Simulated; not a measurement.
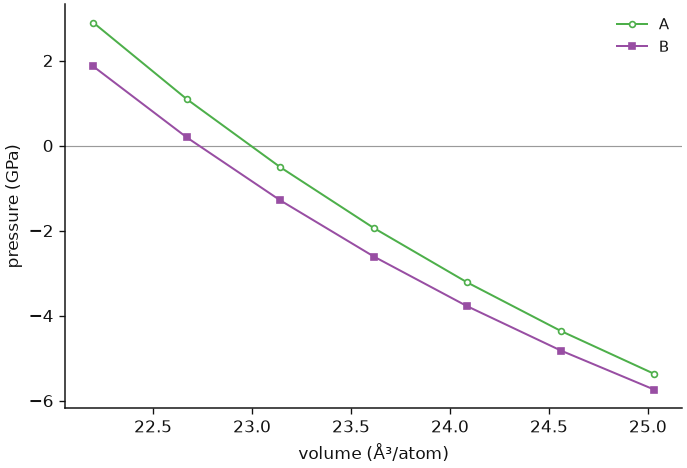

Plotted: pressure against volume, with one curve for each functional, for InGaP₂ (space group R3m). The labels are replaced by letters. In alphabetical order the cases are: PBEsol; r2SCAN.

How it was computed, with an electronic-structure code: plane-wave DFT, no spin polarisation; energies at scaled volumes of the given cell, shape and fractions fixed, counted from the fit's minimum, third-order Birch-Murnaghan fit. All runs: no spin polarisation.

```json
{"setting": "k mesh", "value": "8×8×8"}
{"setting": "occupations", "value": "Fermi–Dirac"}
{"setting": "smearing width", "value": "0.05 eV"}
{"setting": "potentials", "value": "built-in PAW"}
```

Which letter stands for which functional?

Answer. A: r2SCAN; B: PBEsol.

Keep in mind: the atomic fractions, and in a volume scan the shape, are frozen while scaling, which makes layered, chain and framework solids too stiff.

Timing: 16 timed runs behind this (inputs of 4 atoms) needed 12 s to 1.7 min of wall time each (median 14 s), on 1 to 2 threads of AMD EPYC 7R13 (Zen 3) or Intel Xeon at 2.3 GHz. The hosts were shared, and the program was a development build.
